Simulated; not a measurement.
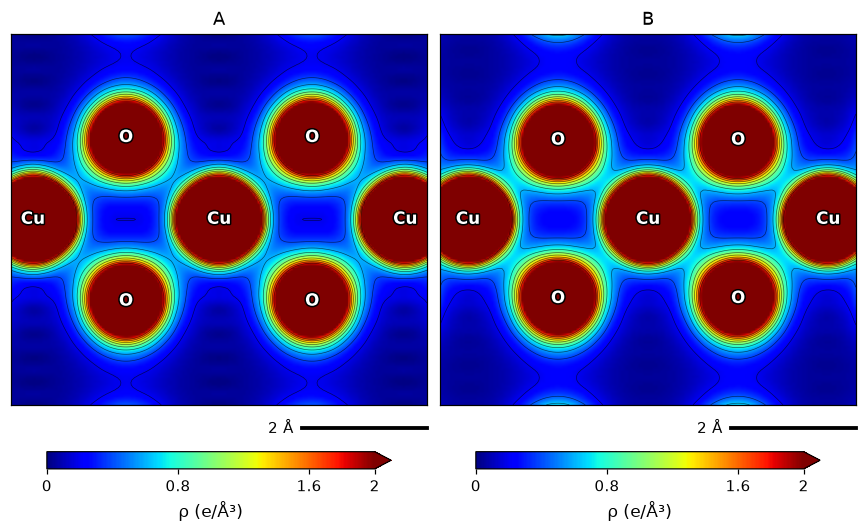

CuO. The valence charge density (pseudo) of two cells that differ in size, on the (010) plane of each (indices in the axes of the calculation cell), at one length scale and on one colour scale; one has 10.6 and the other 11.7 Å³ an atom.

All numbers below come from an electronic-structure code, Kohn-Sham DFT of a periodic cell, PBE, built-in PAW.

Core electrons are frozen (PAW), and the valence fields are smoothed inside the atomic spheres.

The larger cell:

```
CELL_PARAMETERS angstrom
2.03002 -2.19579 0.00000
2.03002 2.19579 0.00000
0.00000 0.00000 5.25705
ATOMIC_POSITIONS crystal
Cu 0.50000 0.00000 0.00000
Cu 0.00000 0.50000 0.50000
O 0.50000 0.50000 0.25000
O 0.50000 0.50000 0.75000
```

The smaller cell: a = 2.893 Å, b = 2.893 Å, c = 5.086 Å, α = 90.00°, β = 90.00°, γ = 94.49°.

> Which is the denser cell? Describe the effect of the change.

Panel B is the smaller cell, by 9 % in volume. From the larger cell to the smaller, the shortest Cu–O contact goes from 1.99 to 1.93 Å, and the density at its midpoint from 0.59 to 0.69 e/Å³; the pressure goes from −7 to 9 GPa.

Run times: of two timed runs behind this (PBE single point; inputs of 4 atoms), the shorter needed 4 s of wall time and the longer 4.8 s, on 2 threads of AMD EPYC 7R43 (Zen 3). The hosts were shared with other jobs. The program was a development build.
